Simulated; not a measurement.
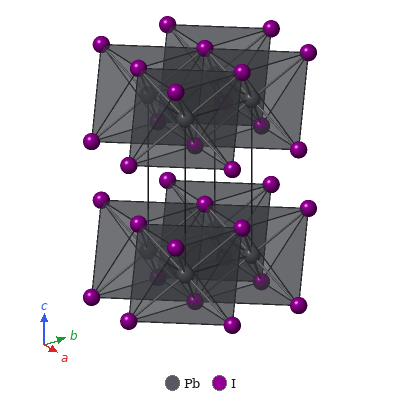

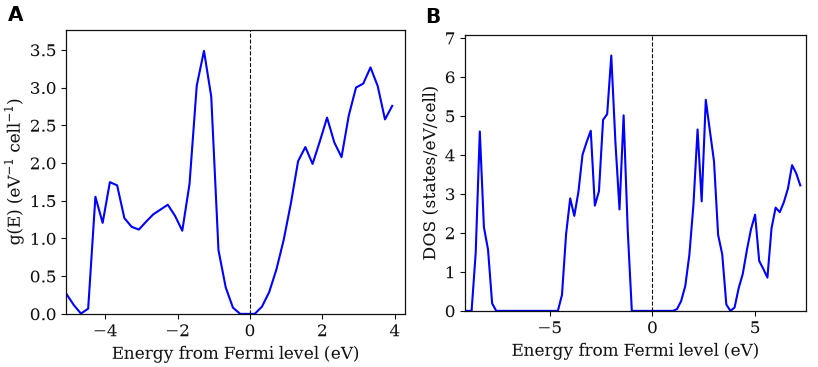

The first picture shows a structure, the second two computed total densities of states of different materials (energies from the Fermi level, put mid-gap where there is a gap). The structure was calculated with DFT, PBEsol, all-electron LAPW, scalar-relativistic, no spin polarisation.

Question: Which plot belongs to the structure shown?

Answer: B. The structure is PbI$_{2}$, space group P-3m1, 3 atoms in the cell, and the calculation gives a gap of 2.1 eV. The other plot: A is SrGaSiH, space group P3m1 (No. 156), 4 atoms in the cell (PBEsol, gap 0.4 eV).

Run times: of two timed runs behind this, the shorter took 69 s of wall time and the longer 2.2 min, on one thread of AMD EPYC 7R43 (Zen 3). Shared hosts; development build.
